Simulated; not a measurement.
## Mending a geometry relaxation on TiSi

System: TiSi (Pm-3m, 4 atoms in the cell).
Method of run 1: DFT, PBE, plane waves, PAW.

The structure derives from an entry of the Crystallography Open Database. Text and figures count atoms from 1; the logs count them from 0 in places.

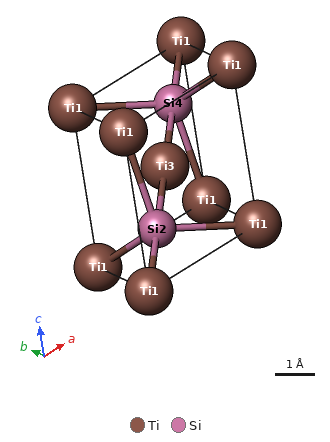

Figure 1. The structure as given in the input (ball-and-stick view of the cell of the calculation, seen slightly off an axis; atoms are numbered from 1 in the order of the input). Near neighbours in the crystal (not all of them lie inside the picture): Ti has 8 Si at 2.74 Å; Si has 8 Ti at 2.74 Å.

**Input file, run 1**
```yaml
crystal:
  lattice:
    - [0.0, -3.167855771, 3.167855771]
    - [3.167855771, -3.167855771, 0.0]
    - [3.167855771, 0.0, 3.167855771]
  atoms:
    - { symbol: Ti, position: [0.0, 0.0, 0.0] }
    - { symbol: Si, position: [0.25, 0.25, 0.25] }
    - { symbol: Ti, position: [0.5, 0.5, 0.5] }
    - { symbol: Si, position: [0.75, 0.75, 0.75] }
basis:
  ecutwfc: 420
kpoints:
  mp_grid: { grid: [12, 12, 12] }
hamiltonian:
  xc: pbe
scf:
  occupations: { method: gaussian, width: 0.1 }
  mixing_beta: 400
  max_iter: 80
output:
  forces: true
  eigenvalues: true
  stress: true
relax:
  adjacent_minimum: "off"
  f_tol: 0.015
  max_steps: 60
  cell: { stress_tol: 0.15 }
```

Command:
```bash
dft run input.yaml --threads 1 --pin off --max-ram 2560MiB --backend cpu --events-out ev --progress --plain --runs-dir out
```

Hardware: 1 CPU thread, shared host.

**Output (run 1)**
```
Error: YAML parse error: error: line 19 column 3: unknown field `mixing_beta`, expected one of max_iter, algorithm, n_extra_bands, self_checks, convergence, lower_state_search, omitted_lower_state_checks, lower_solution_reach, mixing, occupations, eigensolver, initial_density, exx
  --> <input>:19:3
   |
17 | scf:
18 |   occupations: { method: gaussian, width: 0.1 }
19 |   mixing_beta: 400
   |   ^ unknown field `mixing_beta`, expected one of max_iter, algorithm, n_extra_bands, self_checks, convergence, lower_state_search, omitted_lower_state_checks, lower_solution_reach, mixing, occupations, eigensolver, initial_density, exx
20 |   max_iter: 80
21 | output:
   |
```

**What went wrong, and how is the input to be mended?**

The input was spoiled on purpose: a keyword of another program (`scf.mixing_beta`). The program refused the input: “YAML parse error: error: line 19 column 3: unknown field `mixing_beta`, expected one of max_iter, algorithm, n_extra_bands, self_checks, convergence, lower_state_search, omitted_lower_state_checks, lower_solution_reach, mixing, occupations, eigensolver, initial_density, exx --> <input>:19:3 | 17 | scf: 18 | …”

A run of the same system that converges differs from this input as follows (lines with − go, lines with + come):
```diff
-  mixing_beta: 400
-  max_iter: 80
```

**Output, shortened to warnings, some set-up lines, iterations and results (run 2)**
```
Basis set: ecut = 420 eV, 1243 PW (Γ), exchange–correlation on 60×60×60 points (8 copies of the dense FFT grid, shifted against one another)
Symmetry: 96 space group operations
k-points: 72 of 1728
Initial density: superposition of atomic densities (neutral atoms: chi_scale 0, normalization atom), corrected by the library's trained network
[...]
SCF iter   1: F=—  HF=-6271.994383 eV  |F-HF|=—  |Δ(HF+E_count)|=         —  Δρ=3.37e-3  dr2=8.56e-3  ethr=1.77e-3  ⟨swp⟩=5.3  Hψ=6596  notcnv=0
SCF iter   2: F=—  HF=-6271.993435 eV  |F-HF|=—  |Δ(HF+E_count)|=   9.48e-4  Δρ=1.15e-3  dr2=6.60e-4  ethr=2.67e-5  ⟨swp⟩=1.6  Hψ=2089  notcnv=0
SCF iter   3: F=—  HF=-6271.993630 eV  |F-HF|=—  |Δ(HF+E_count)|=   1.96e-4  Δρ=4.26e-4  dr2=6.35e-5  ethr=2.06e-6  ⟨swp⟩=2.0  Hψ=1774  notcnv=0
SCF iter   4: F=—  HF=-6271.993692 eV  |F-HF|=—  |Δ(HF+E_count)|=   6.17e-5  Δρ=9.20e-5  dr2=3.90e-6  ethr=1.99e-7  ⟨swp⟩=2.0  Hψ=1796  notcnv=0
SCF iter   5: F=-6271.993692 eV  HF=-6271.993692 eV  |F-HF|=1.82e-8  |Δ(HF+E_count)|=   3.48e-7  Δρ=1.13e-5  dr2=7.04e-8  ethr=1.22e-8  ⟨swp⟩=2.0  Hψ=1874  notcnv=0
[... 30 lines ...]
SCF iter   4: F=-6272.055803 eV  HF=-6272.055803 eV  |F-HF|=6.37e-12  |Δ(HF+E_count)|=   3.86e-9  Δρ=7.51e-7  dr2=2.07e-10  ethr=6.34e-12  ⟨swp⟩=2.0  Hψ=2445  notcnv=0
SCF iter   5: F=-6272.055803 eV  HF=-6272.055803 eV  |F-HF|=2.73e-12  |Δ(HF+E_count)|=  9.37e-11  Δρ=7.16e-8  dr2=1.53e-12  ethr=1.00e-12  ⟨swp⟩=2.2  Hψ=2018  notcnv=0
SCF iter   6: F=-6272.055803 eV  HF=-6272.055803 eV  |F-HF|=1.82e-12  |Δ(HF+E_count)|=  2.73e-12  Δρ=1.14e-8  dr2=3.59e-14  ethr=1.00e-12  ⟨swp⟩=1.8  Hψ=3426  notcnv=0
SCF 5 converged in 6 iterations: F = -6272.055803 eV  dr2 = 3.59e-14
relax step   5: F+E_penalty+E_count = -6272.05580250 eV  Δ(F+E_penalty+E_count) = +4.197e-4 eV  max|allowed force component| = 1.310e-29 eV/Å  Δτ_max = 0.0000 Å  P = -0.012 …
basis re-selected at this cell: Δ(F+E_penalty+E_count) = +4.197e-4 eV, ΔP = +0.000 GPa vs the last step (what re-selecting the basis moved, of the pressure what is left beyond the Pulay correction that the steps carried, after the strain that the cell walked since its last selection, with what the …
SCF converged after 6 iterations
Free energy (F): -6272.055803 eV
Harris-Foulkes:  -6272.055803 eV  (|F-HF|=1.82e-12)
Internal energy: -6272.024580 eV  (E = F + TS)
E sigma→0 (E₀):  -6272.040191 eV
Entropy (-TS):   -0.031223 eV (-7.806 meV/atom)
Fermi energy:    12.858476 eV
--- Per-component energies (eV) ---
  E_band       = -270.853426
  E_kinetic    = 630.728884
  E_local      = -1891.552267  (includes V_loc(G=0)·N_el)
  E_nonlocal   = 68.667424
  E_hartree    = 805.212690
  E_xc         = -308.281588
  E_vxc        = -341.410719  (∫ρ·V_xc dr)
  E_paw        = -3121.192961  (= ΣΔE_a)
  E_vpaw       = -347.712375  (= ΣTr[D̂ρ^β])
  E_aug_tail   = 0.000244  (compensation charges beyond the density's cutoff)
  E_ewald      = -2455.607005
  E_smearing   = -0.031223  (= −TS)
  E_closure    = -0.000000  (closes the sum)
  Σ components = -6272.055803   (vs F -6272.055803, Δ=0.00e0)
--- Forces (eV/Å), atoms counted from 1 ---
  atom   1  Ti     0.00000000    -0.00000000    -0.00000000
  atom   2  Si     0.00000000     0.00000000     0.00000000
  atom   3  Ti     0.00000000    -0.00000000    -0.00000000
  atom   4  Si     0.00000000     0.00000000     0.00000000
  max |Σ_I F_I| component: 4.83e-29 eV/Å
--- Stress (GPa, compression-positive) ---
       -0.011652      -0.000000      -0.000000
        0.000000      -0.011652      -0.000000
       -0.000000      -0.000000      -0.011652
  P = ⅓ Tr σ = -0.0117 GPa (-0.117 kbar)
--- Relaxed structure (4 steps of the walk, 4 accepted, 1 SCFs on fresh bases) ---
  F+E_penalty+E_count = -6272.05580250 eV   max|allowed force component| = 1.310e-29 eV/Å   (the final SCF, on the basis selected at the relaxed cell)
  cell:  # Å, volume = 60.3640 Å³
    - [5.57306316097955e-34, -3.113503678781151, 3.113503678781151]
    - [3.113503678781151, -3.113503678781151, 2.136871646295588e-33]
    - [3.113503678781151, -1.4267041692107653e-33, 3.113503678781151]
  atoms:
    - { symbol: Ti, position: [-6.1049327756551975e-34, 2.2545187428835053e-34, 8.536773217408608e-34] }
[...]
```

**The two runs side by side**

```csv
quantity,run 1,run 2
outcome,refused,converged
free energy per atom (eV),–,−1568.0140
gap on the mesh (eV),–,0.00
pressure (GPa),–,−0.01
volume per atom (Å³),–,15.09
largest force (eV/Å),–,0.000
SCF iterations,–,30
irreducible k-points,–,72
```
